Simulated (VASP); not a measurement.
# Run report: ZrO2, dielectric calculation

- system: ZrO2 (P4₂/nmc, 6 atoms in the cell)
- method: Kohn-Sham DFT of a periodic cell, LDA, VASP PAW LDA potentials, recommended, no spin polarisation (VASP 6.6.1)

The structure derives from an entry of the Crystallography Open Database. It belongs to a series of runs on one base structure; here: grid = ENCUT=350 k=7x7x5 EDIFF=1e-08 PREC=Accurate LREAL=False SIGMA=0.1.

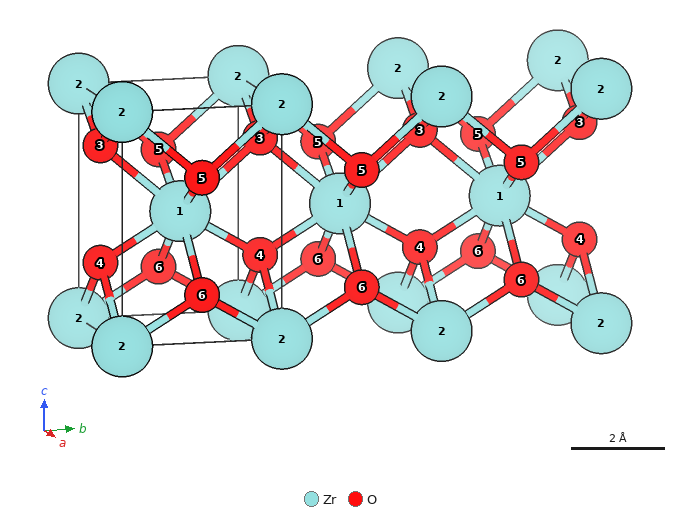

*The structure as given in the input (ball-and-stick view of the cell of the calculation, repeated 1 × 3 × 1, seen slightly off an axis; atoms are numbered from 1 in the order of the input).*

Near neighbours in the crystal (not all of them lie inside the picture): Zr has 8 O at 2.08 to 2.37 Å; O has 4 Zr at 2.08 to 2.37 Å.

Key numbers:

```csv
quantity,value
outcome,converged
space group (tolerance 0.01 Å),P4₂/nmc (137)
electrons treated,48
Fermi energy of the self-consistent step,6.671 eV
gap on the k-point mesh,3.91 eV
"ε∞ (xx, yy, zz)","5.77, 5.77, 5.17"
hardware,"1 thread of Intel Xeon (Sapphire Rapids), 64 GiB of memory available, shared host"
wall time,4.9 min
peak memory,0.24 GiB
```

Remarks:

Settings chosen away from the usual ones: grid = ENCUT=350 k=7x7x5 EDIFF=1e-08 PREC=Accurate LREAL=False SIGMA=0.1. The settings depart from the standard set-up of this series, which can bear on the numbers.

INCAR:
```
SYSTEM = ZrO2
PREC = Accurate ; ENCUT = 350
EDIFF = 1E-8 ; ISMEAR = 0
SIGMA = 0.1 ; LREAL = .FALSE.
LASPH = .TRUE. ; NELM = 100
ALGO = Normal ; ISIF = 2
LWAVE = .FALSE. ; LCHARG = .FALSE.
LEPSILON = .TRUE.
```

KPOINTS:
```
regular mesh
0
G
  7 7 5
  0 0 0
```

POSCAR:
```
ZrO2
1.0
    3.5961000000      0.0000000000      0.0000000000
    0.0000000000      3.5961000000      0.0000000000
    0.0000000000      0.0000000000      5.1770000000
Zr O
2 4
Direct
    0.5000000000      0.5000000000      0.5000000000
    0.0000000000      0.0000000000      0.0000000000
    0.5000000000      0.0000000000      0.7970000000
    0.5000000000      0.0000000000      0.2970000000
    0.0000000000      0.5000000000      0.7030000000
    0.0000000000      0.5000000000      0.2030000000
```

Launched with:
```bash
cat potpaw_LDA.64/Zr_sv/POTCAR potpaw_LDA.64/O/POTCAR > POTCAR
mpirun -np 1 vasp_std > vasp.out
```

OSZICAR:
```
N       E                     dE             d eps       ncg     rms          rms(c)
DAV:   1     0.346611661636E+03    0.34661E+03   -0.22405E+04  1680   0.130E+03
DAV:   2    -0.526035744062E+02   -0.39922E+03   -0.38855E+03  2296   0.394E+02
DAV:   3    -0.734112835030E+02   -0.20808E+02   -0.20752E+02  2432   0.866E+01
DAV:   4    -0.743714861513E+02   -0.96020E+00   -0.95964E+00  2376   0.153E+01
DAV:   5    -0.743869047212E+02   -0.15419E-01   -0.15417E-01  2136   0.208E+00    0.366E+01
DAV:   6    -0.631766992676E+02    0.11210E+02   -0.61145E+01  1960   0.494E+01    0.163E+01
DAV:   7    -0.630696035370E+02    0.10710E+00   -0.41790E+00  2340   0.120E+01    0.839E+00
DAV:   8    -0.629723323872E+02    0.97271E-01   -0.32618E-01  1896   0.420E+00    0.974E-01
DAV:   9    -0.629689833771E+02    0.33490E-02   -0.53455E-02  2084   0.118E+00    0.426E-01
DAV:  10    -0.629683543125E+02    0.62906E-03   -0.15810E-02  1956   0.926E-01    0.216E-01
[... 238 further cycles ...]
RMM:  11    -0.805135117480E+00    0.38218E-04   -0.86234E-05  4025   0.109E-02    0.279E-03
RMM:  12    -0.805151550122E+00   -0.16433E-04   -0.48415E-05  3930   0.595E-03    0.173E-03
RMM:  13    -0.805167190072E+00   -0.15640E-04   -0.29488E-05  3872   0.369E-03    0.606E-04
RMM:  14    -0.805166290100E+00    0.89997E-06   -0.60184E-06  4104   0.209E-03    0.682E-04
RMM:  15    -0.805174804525E+00   -0.85144E-05   -0.13368E-05  3573   0.142E-03    0.709E-05
RMM:  16    -0.805174768138E+00    0.36387E-07   -0.28904E-06  3945   0.815E-04    0.791E-05
RMM:  17    -0.805175648610E+00   -0.88047E-06   -0.35097E-06  3655   0.494E-04    0.748E-05
RMM:  18    -0.805177172908E+00   -0.15243E-05   -0.20679E-06  3214   0.371E-04    0.562E-05
RMM:  19    -0.805176655123E+00    0.51778E-06   -0.14328E-06  2406   0.230E-04    0.100E-05
RMM:  20    -0.805177012082E+00   -0.35696E-06   -0.12493E-06  1917   0.165E-04    0.617E-06
```

Parts of OUTCAR:
```
SYSTEM = ZrO2
   PREC = Accurate
   ENCUT = 350
   EDIFF = 1E-8
   ISMEAR = 0
   LREAL = .FALSE.
   LASPH = .TRUE.
   NELM = 100
   ISIF = 2
   LEPSILON = .TRUE.

 Found     30 irreducible k-points:

 Following reciprocal coordinates:
            Coordinates               Weight
  0.000000  0.000000  0.000000      1.000000
  0.142857  0.000000  0.000000      4.000000
  0.285714  0.000000  0.000000      4.000000
  0.428571  0.000000  0.000000      4.000000
  0.142857  0.142857  0.000000      4.000000
  0.285714  0.142857  0.000000      8.000000
   k-points           NKPTS =     30   k-points in BZ     NKDIM =     30   number of bands    NBANDS=     28
   number of dos      NEDOS =    301   number of ions     NIONS =      6
   total plane-waves  NPLWV =  18432
   dimension x,y,z NGX =    24 NGY =   24 NGZ =   32
   dimension x,y,z NGXF=    48 NGYF=   48 NGZF=   64
   ions per type =               2   4
   NGX,Y,Z   is equivalent  to a cutoff of  11.10, 11.10, 10.28 a.u.
   NGXF,Y,Z  is equivalent  to a cutoff of  22.19, 22.19, 20.55 a.u.
 SYSTEM =  ZrO2
   PREC   = accura    normal or accurate (medium, high low for compatibility)
   ISTART =      0    job   : 0-new  1-cont  2-samecut
   ICHARG =      2    charge: 1-file 2-atom 10-const
   ISPIN  =      1    spin polarized calculation?
   LNONCOLLINEAR =      F non collinear calculations
   LSORBIT =      F    spin-orbit coupling
   LASPH  =      T    aspherical Exc in radial PAW
   ENCUT  =  350.0 eV  25.72 Ry    5.07 a.u.   5.49  5.49  7.90*2*pi/ulx,y,z
   NELM   =    100;   NELMIN=  2; NELMDL= -5     # of ELM steps
   EDIFF  = 0.1E-07   stopping-criterion for ELM
   LREAL  =      F    real-space projection
   EDIFFG = 0.1E-06   stopping-criterion for IOM
   NSW    =      0    number of steps for IOM
   IBRION =     -1    ionic relax: 0-MD 1-quasi-New 2-CG
   NFREE  =      0    steps in history (QN), initial steepest desc. (CG)
   ISIF   =      2    stress and relaxation
   ISYM   =      2    0-nonsym 1-usesym 2-fastsym
   POTIM  = 0.5000    time-step for ionic-motion
   TEBEG  =    0.0;   TEEND  =   0.0 temperature during run
   PSTRESS=    0.0 pullay stress
   NELECT =      48.0000    total number of electrons
   NUPDOWN=      -1.0000    fix difference up-down
   EMIN   =  10.00;   EMAX   =-10.00  energy-range for DOS
   EFERMI =   0.00;   METHOD = LEGACY
   ISMEAR =     0;   SIGMA  =   0.10  broadening in eV -4-tet -1-fermi 0-gaus
   EFERMI_NEDOS =   21; number of points for ismear=-14 and -15
   IALGO  =     38    algorithm
   IMIX   =      4    mixing-type and parameters
     AMIX     =   0.40;   BMIX     =  1.00
     AMIX_MAG =   1.60;   BMIX_MAG =  1.00
  volume/ion in A,a.u.               =      11.16        75.30
  Fermi-wavevector in a.u.,A,eV,Ry     =   1.465237  2.768897 29.210631  2.146921
  Thomas-Fermi vector in A             =   2.581118
   LORBIT       =      0    0 simple, 1 ext, 2 COOP (PROOUT), +10 PAW based schemes
   GGA     = CA    functional components
   LHFCALC =     F    Hartree Fock is set to
   AEXX    =    0.0000 exact exchange contribution
   IVDW    =     0    specifies the selected vdW correction
   LEPSILON=     T    determine dielectric tensor
   LRPA    =     F    only Hartree local field effects (RPA)
 non-spin polarized calculation
 Gauss-broadening in eV      SIGMA  =   0.10
  energy-cutoff  :      350.00
  volume of cell :       66.95
 maximum number of plane-waves:      1020
 NGX is ok and might be reduce to    24
   NGX = 11   NGY = 11   NGZ = 15

--------------------------------------- Ionic step        1  -------------------------------------------

 number of electron      47.9999971 magnetization

 E-fermi :   6.6711     XC(G=0): -12.1859     alpha+bet :-15.4904

 val. band max:        6.1654768554   @ k =   0.2857   0.1429   0.0000
 cond. band min:      10.0713292273   @ k =   0.0000   0.0000   0.0000
 fundamental gap:      3.9058523719
 Fermi energy:         6.6711044563

 k-point     1 :       0.0000    0.0000    0.0000
  band No.  band energies     occupation
      1     -40.9044      2.00000
      2     -40.8461      2.00000
      3     -19.6570      2.00000
      4     -19.1032      2.00000
      5     -19.1032      2.00000
      6     -18.9670      2.00000
      7     -18.9422      2.00000
      8     -18.9422      2.00000
      9     -11.1759      2.00000
     10      -9.9070      2.00000
     11      -9.1968      2.00000
     12      -8.8717      2.00000
     13       1.0469      2.00000
     14       1.4166      2.00000
     15       1.5618      2.00000
     16       1.5618      2.00000
     17       3.6492      2.00000
     18       3.6492      2.00000
     19       4.8695      2.00000
     20       4.8695      2.00000
     21       5.5845      2.00000
     22       6.0335      2.00000
     23       6.0335      2.00000
     24       6.0770      2.00000
     25      10.0713      0.00000
     26      10.5658      0.00000
     27      11.2076      0.00000
     28      11.3668      0.00000

 k-point     2 :       0.1429    0.0000    0.0000
  band No.  band energies     occupation
      1     -40.8982      2.00000
      2     -40.8456      2.00000
      3     -19.6108      2.00000
      4     -19.1904      2.00000
      5     -19.0920      2.00000
      6     -19.0429      2.00000
      7     -18.9790      2.00000
      8     -18.9463      2.00000
      9     -10.9816      2.00000
     10      -9.8234      2.00000
     11      -9.2362      2.00000
     12      -8.9588      2.00000
     13       1.0320      2.00000
     14       1.5111      2.00000
     15       1.6987      2.00000
     16       2.1277      2.00000
     17       3.4054      2.00000
     18       3.6437      2.00000
     19       4.6754      2.00000
     20       4.8055      2.00000
     21       5.5052      2.00000
     22       5.6385      2.00000
     23       5.9663      2.00000
     24       6.0989      2.00000
     25      10.4256      0.00000
     26      10.7038      0.00000
     27      11.1100      0.00000
     28      11.3867      0.00000

 k-point     3 :       0.2857    0.0000    0.0000
  band No.  band energies     occupation
      1     -40.8827      2.00000
      2     -40.8462      2.00000
      3     -19.4915      2.00000
      4     -19.3651      2.00000
      5     -19.2574      2.00000
      6     -19.0618      2.00000
      7     -19.0361      2.00000
      8     -18.9607      2.00000
      9     -10.5140      2.00000
     10      -9.7031      2.00000
     11      -9.3205      2.00000
     12      -9.1379      2.00000
     13       1.3902      2.00000
     14       1.7031      2.00000
     15       2.0950      2.00000
     16       2.9024      2.00000
     17       3.2645      2.00000
     18       3.6719      2.00000
     19       4.1533      2.00000
     20       4.4048      2.00000
     21       4.8782      2.00000
     22       5.4149      2.00000
     23       5.9188      2.00000
     24       6.1482      2.00000
     25      10.7331      0.00000
     26      10.8280      0.00000
     27      11.0334      0.00000
     28      11.4419      0.00000

 k-point     4 :       0.4286    0.0000    0.0000
  band No.  band energies     occupation
      1     -40.8650      2.00000
      2     -40.8520      2.00000
      3     -19.4853      2.00000
      4     -19.4647      2.00000
      5     -19.2957      2.00000
      6     -19.1475      2.00000
      7     -19.0228      2.00000
      8     -18.9867      2.00000
      9     -10.0429      2.00000
     10      -9.7648      2.00000
     11      -9.3462      2.00000
     12      -9.2697      2.00000
     13       1.7909      2.00000
     14       1.8251      2.00000
     15       2.7003      2.00000
     16       3.0810      2.00000
     17       3.4375      2.00000
     18       3.7817      2.00000
     19       3.8376      2.00000
     20       4.2322      2.00000
     21       4.2562      2.00000
     22       5.0614      2.00000
     23       5.9786      2.00000
     24       6.1078      2.00000
     25      10.5351      0.00000
     26      10.5596      0.00000
     27      11.4058      0.00000
     28      11.4890      0.00000

 k-point     5 :       0.1429    0.1429    0.0000
  band No.  band energies     occupation
      1     -40.8923      2.00000
      2     -40.8449      2.00000
      3     -19.5668      2.00000
      4     -19.2324      2.00000
      5     -19.1248      2.00000
      6     -19.1067      2.00000
      7     -18.9882      2.00000
      8     -18.9845      2.00000
      9     -10.7863      2.00000
     10      -9.7288      2.00000
     11      -9.2827      2.00000
     12      -9.0451      2.00000
     13       1.1289      2.00000
     14       1.6240      2.00000
     15       1.8129      2.00000
     16       2.5702      2.00000
     17       3.0112      2.00000
     18       3.8158      2.00000
     19       4.2395      2.00000
     20       4.6691      2.00000
     21       5.2377      2.00000
     22       5.8158      2.00000
     23       6.0287      2.00000
     24       6.1485      2.00000
     25      10.6158      0.00000
     26      10.8620      0.00000
     27      11.0928      0.00000
     28      11.3721      0.00000

 k-point     6 :       0.2857    0.1429    0.0000
  band No.  band energies     occupation
      1     -40.8776      2.00000
      2     -40.8447      2.00000
      3     -19.4549      2.00000
      4     -19.3900      2.00000
      5     -19.2998      2.00000
      6     -19.1168      2.00000
      7     -19.0319      2.00000
      8     -19.0110      2.00000
      9     -10.3274      2.00000
     10      -9.5816      2.00000
     11      -9.3770      2.00000
     12      -9.2243      2.00000
     13       1.5518      2.00000
     14       1.8558      2.00000
     15       2.1740      2.00000
     16       2.4446      2.00000
     17       3.3967      2.00000
     18       3.5548      2.00000
     19       3.9940      2.00000
     20       4.2228      2.00000
     21       5.1855      2.00000
     22       5.6947      2.00000
     23       5.9362      2.00000
     24       6.1655      2.00000
     25      10.8516      0.00000
     26      10.9473      0.00000
     27      11.1369      0.00000
     28      11.3558      0.00000

 [... further k-points ...]

  FORCE on cell =-STRESS in cart. coord.  units (eV):
  Direction    XX          YY          ZZ          XY          YZ          ZX
  --------------------------------------------------------------------------------------
  -------------------------------------------------------------------------------------
  Total      -10.4597817    -10.4597817    -10.1577045      0.0000000      0.0000000     -0.0000000
  in kB     -250.3176764   -250.3176764   -243.0885320      0.0000000      0.0000000     -0.0000000
  external PRESSURE =    -247.9079616 kB  Pullay stress =       0.0000000 kB

 VOLUME and BASIS-vectors are now :
 -----------------------------------------------------------------------------
  energy-cutoff  :      350.00
  volume of cell :       66.95
      direct lattice vectors                 reciprocal lattice vectors
     3.596100000  0.000000000  0.000000000     0.278079030  0.000000000  0.000000000
     0.000000000  3.596100000  0.000000000     0.000000000  0.278079030  0.000000000
     0.000000000  0.000000000  5.177000000     0.000000000  0.000000000  0.193162063

 POSITION                                       TOTAL-FORCE (eV/Angst)
 -----------------------------------------------------------------------------------
      1.79805      1.79805      2.58850         0.000000     -0.000000     -0.000000
      0.00000      0.00000      0.00000         0.000000      0.000000     -0.000000
      1.79805      0.00000      4.12607         0.000000      0.000000      0.086018
      1.79805      0.00000      1.53757         0.000000     -0.000000      0.086018
      0.00000      1.79805      3.63943         0.000000      0.000000     -0.086018
      0.00000      1.79805      1.05093         0.000000      0.000000     -0.086018
 -----------------------------------------------------------------------------------
    total drift:                                0.000000      0.000000     -0.000000

  FREE ENERGIE OF THE ION-ELECTRON SYSTEM (eV)
  ---------------------------------------------------
  free  energy   TOTEN  =       -62.9681845004 eV

  energy  without entropy=      -62.9681845004  energy(sigma->0) =      -62.96818450

 HEAD OF MICROSCOPIC STATIC DIELECTRIC TENSOR (INDEPENDENT PARTICLE, excluding Hartree and local field effects)
 ------------------------------------------------------
           5.975171     0.000000    -0.000000
           0.000000     5.975171     0.000000
          -0.000000     0.000000     5.425149
 ------------------------------------------------------

 Free energy of the ion-electron system (eV)
  ---------------------------------------------------
  ---------------------------------------------------
  free energy    TOTEN  =        -0.91874431 eV

  energy without entropy =       -0.91874431

------------------------ aborting loop because EDIFF is reached ----------------------------------------

--------------------------------------- Ionic step        2  -------------------------------------------

------------------------ aborting loop because EDIFF is reached ----------------------------------------

--------------------------------------- Ionic step        3  -------------------------------------------

 Free energy of the ion-electron system (eV)
  ---------------------------------------------------
  ---------------------------------------------------
  free energy    TOTEN  =        -0.80517701 eV

  energy without entropy =       -0.80517701

------------------------ aborting loop because EDIFF is reached ----------------------------------------

 PIEZOELECTRIC TENSOR FIELD DIRECTION 3  (e Angst)
 -----------------------------------------------------------------------------
     0.00089  0.00000  0.00000           ( -0.00001  0.00000  0.00000)
     0.00000  0.00089  0.00000           (  0.00000 -0.00001  0.00000)
     0.00000  0.00000 -0.00043           (  0.00000  0.00000 -0.00008)

 PIEZOELECTRIC TENSOR FIELD DIRECTION 3  (C/m^2)
 -----------------------------------------------------------------------------
     0.00021  0.00000  0.00000
     0.00000  0.00021  0.00000
     0.00000  0.00000 -0.00010

 MACROSCOPIC STATIC DIELECTRIC TENSOR (including local field effects in DFT)
 ------------------------------------------------------
           5.767789     0.000000    -0.000000
           0.000000     5.767789     0.000000
          -0.000000     0.000000     5.172073
 ------------------------------------------------------

 PIEZOELECTRIC TENSOR (including local field effects)  for field in x, y, z        (e  Angst)
          XX          YY          ZZ          XY          YZ          ZX
  --------------------------------------------------------------------------------
  x     0.00000     0.00000     0.00000     0.00000     0.00000     0.00000
  y     0.00000     0.00000    -0.00000     0.00000     0.00000     0.00000
  z     0.00000     0.00000     0.00000     0.00000     0.00000     0.00000

 PIEZOELECTRIC TENSOR (including local field effects)  for field in x, y, z        (C/m^2)
          XX          YY          ZZ          XY          YZ          ZX
  --------------------------------------------------------------------------------
  x     0.00000     0.00000     0.00000     0.00000     0.00000     0.00000
  y     0.00000     0.00000    -0.00000     0.00000     0.00000     0.00000
  z     0.00000     0.00000     0.00000     0.00000     0.00000     0.00000

 BORN EFFECTIVE CHARGES (including local field effects) (in |e|, cummulative output)
 ---------------------------------------------------------------------------------
 ion    1
    1     5.73343     0.00000     0.00000
    2     0.00000     5.73343     0.00000
    3     0.00000     0.00000     4.96367
 ion    2
    1     5.73343     0.00000    -0.00000
    2     0.00000     5.73343     0.00000
    3     0.00000     0.00000     4.96367
 ion    3
    1    -3.60450     0.00000     0.00000
    2     0.00000    -2.12894     0.00000
    3     0.00000     0.00000    -2.48184
 ion    4
    1    -2.12894     0.00000     0.00000
    2     0.00000    -3.60450     0.00000
    3     0.00000     0.00000    -2.48184
 ion    5
    1    -3.60450     0.00000     0.00000
    2     0.00000    -2.12894     0.00000
    3     0.00000     0.00000    -2.48184
 ion    6
    1    -2.12894     0.00000     0.00000
    2     0.00000    -3.60450     0.00000
    3     0.00000     0.00000    -2.48184
```

CONTCAR:
```
ZrO2
   1.00000000000000
     3.5960999999999999    0.0000000000000000    0.0000000000000000
     0.0000000000000000    3.5960999999999999    0.0000000000000000
     0.0000000000000000    0.0000000000000000    5.1769999999999996
  Zr              O
     2     4
Direct
     0.5000000000000000    0.5000000000000000    0.5000000000000000
     0.0000000000000000    0.0000000000000000    0.0000000000000000
     0.5000000000000000    0.0000000000000000    0.7969999999999970
     0.5000000000000000    0.0000000000000000    0.2969999999999970
     0.0000000000000000    0.5000000000000000    0.7030000000000030
     0.0000000000000000    0.5000000000000000    0.2030000000000030

  0.00000000E+00  0.00000000E+00  0.00000000E+00
  0.00000000E+00  0.00000000E+00  0.00000000E+00
  0.00000000E+00  0.00000000E+00  0.00000000E+00
  0.00000000E+00  0.00000000E+00  0.00000000E+00
  0.00000000E+00  0.00000000E+00  0.00000000E+00
  0.00000000E+00  0.00000000E+00  0.00000000E+00
```
